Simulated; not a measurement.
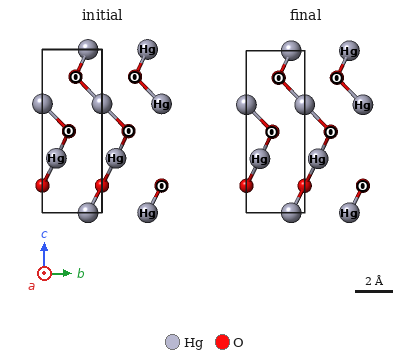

The structure of crystalline HgO (set up in P3_221) before (left) and after (right) a relaxation, at one scale.

A ball-and-stick model of the cell of the calculation, repeated 1 × 2 × 1 with one cell outlined, seen along the a axis.

Theory: DFT PBE+D3(BJ), scalar-relativistic, plane waves, PAW. Set-up: plane-wave cutoff 420 eV; k-point mesh 6 × 6 × 4; occupations gaussian; smearing width 0.02 eV; no spin polarisation; cell and atoms relaxed; force threshold 0.02 eV/Å; at most 70 steps.

Describe what moved and what it gained.

Answer. The largest moves relative to the cell, 0.011 Å, are those of Hg atoms. By element the largest moves are Hg 0.011 Å, O 0.008 Å. The drawn cell changes as follows: a = b 3.747 → 3.665 Å (−2.2 %), c 8.899 → 8.832 Å (−0.8 %); the volume changes by −5.1 %. Among the contacts that change: Hg–O 2.070 → 2.045 Å. The space group stays P3_221 (No. 154). Over 5 accepted moves (7 points after the start) the energy falls by 9.5 meV per atom. The largest force component goes from 0.33 to 0.0048 eV/Å. Pressure: −3.57 GPa at the start and −0.03 GPa at the end. The SCF was repeated twice at an unchanged geometry on a basis and grid sized afresh for the cell, which shifted the energy by 1.7 meV per atom at most.

The PBE+D3(BJ) cell relaxation behind this (6 atoms in its input) took 12 s of wall time on 2 threads of AMD EPYC 9B45 (Zen 5), with a peak memory of 0.47 GiB. Command: `dft run input.yaml --threads 2 --pin off --max-ram 5120MiB --backend cpu --events-out ev --progress --plain --runs-dir out`. The host was shared, and the program was a development build.
